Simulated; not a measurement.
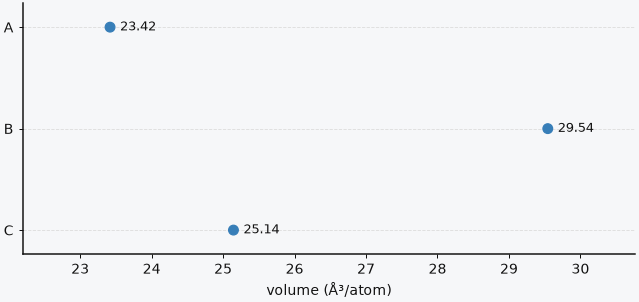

The plot gives the computed volume by functional for SrHI, space group P4/nmm (No. 129). The labels are replaced by letters. In alphabetical order the cases are: LDA; PBE; PBE+D3(BJ).

Cell as given: a = 4.313 Å, b = 4.313 Å, c = 8.286 Å, α = 90.00°, β = 90.00°, γ = 90.00°; 6 atoms.

Method: volume and cell lengths of one structure relaxed by several density functionals; plane waves with PAW datasets, Γ-centred k mesh. All runs: no spin polarisation.

- occupations: Gaussian
- smearing width: 0.02 eV

The space group named is that of the starting cell.

Q: Which letter stands for which functional?

A: A: LDA (23.4 Å³/atom); B: PBE (29.5 Å³/atom); C: PBE+D3(BJ) (25.1 Å³/atom).

Time and hardware: 3 of the runs behind this (inputs of 6 atoms) took 12 s to 2.4 min of wall time each, on 1 to 4 threads of Intel Xeon Platinum 8488C (Sapphire Rapids), where recorded. Some hosts were shared, and the program was a development build.
